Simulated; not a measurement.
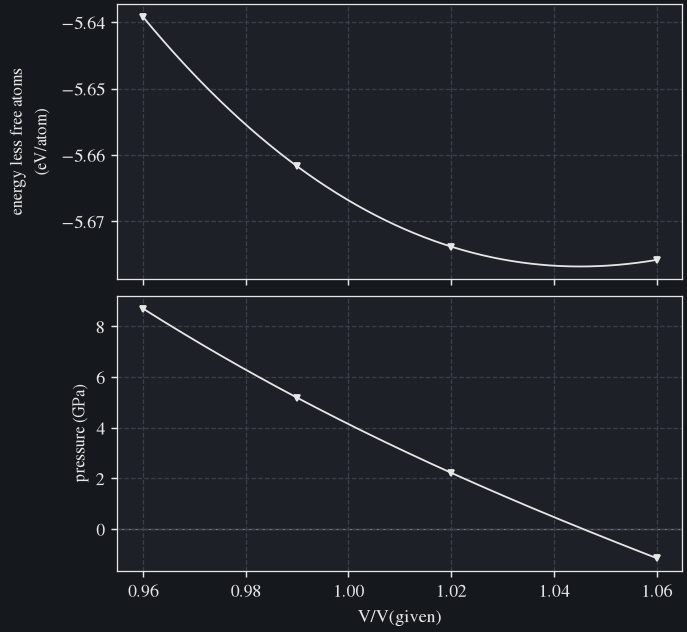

The figure shows the energy less free atoms and pressure against V/V(given) for SnO, space group P4/nmm (No. 129).

Starting cell:
```cif
data_structure
_symmetry_space_group_name_H-M 'P 1'
_symmetry_Int_Tables_number 1
_cell_length_a 3.8020
_cell_length_b 3.8020
_cell_length_c 4.8360
_cell_angle_alpha 90.000
_cell_angle_beta 90.000
_cell_angle_gamma 90.000
_cell_volume 69.91
loop_
_atom_site_label
_atom_site_type_symbol
_atom_site_fract_x
_atom_site_fract_y
_atom_site_fract_z
_atom_site_occupancy
Sn1 Sn 0.00000 0.50000 0.23850 1
Sn2 Sn 0.50000 0.00000 0.76150 1
O1 O 0.00000 0.00000 0.00000 1
O2 O 0.50000 0.50000 0.00000 1
```

How it was computed, with an electronic-structure code: periodic Kohn-Sham DFT of a crystal at fixed atoms, scaled to the stated factor times the given cell; pressure positive in compression, energy less spherical unpolarised free atoms. Level: PBE.

- method: all-electron LAPW
- relativity: scalar
- k mesh: 8×8×6
- occupations: Fermi–Dirac
- smearing width: 0.01 eV
- basis error target: 1 (meV/atom)
- nucleus: Gaussian

V(given) is 17.48 Å³/atom.

How does the energy less free atoms vary with V/V(given)?

It falls from −5.6392 eV/atom at V/V(given) 0.96 to −5.6758 eV/atom at 1.06.

What does the pressure do across the range?

It falls from 8.705 GPa at V/V(given) 0.96 to −1.153 GPa at 1.06, and changes sign near 1.05.

Keep in mind: small gap, it may come from the mesh; the atomic fractions, and in a volume scan the shape, are frozen while scaling, which makes layered, chain and framework solids too stiff.

Cost: 4 timed runs behind this (inputs of 4 atoms) took 50 to 63 s of wall time each, on one thread of Intel Xeon Platinum 8488C (Sapphire Rapids). Launch command: `dft run input.yaml --threads 1 --pin off --max-ram 4096MiB --backend cpu --events-out ev --progress --plain --runs-dir out`. The hosts were shared, so the times are rough. The program was a development build.
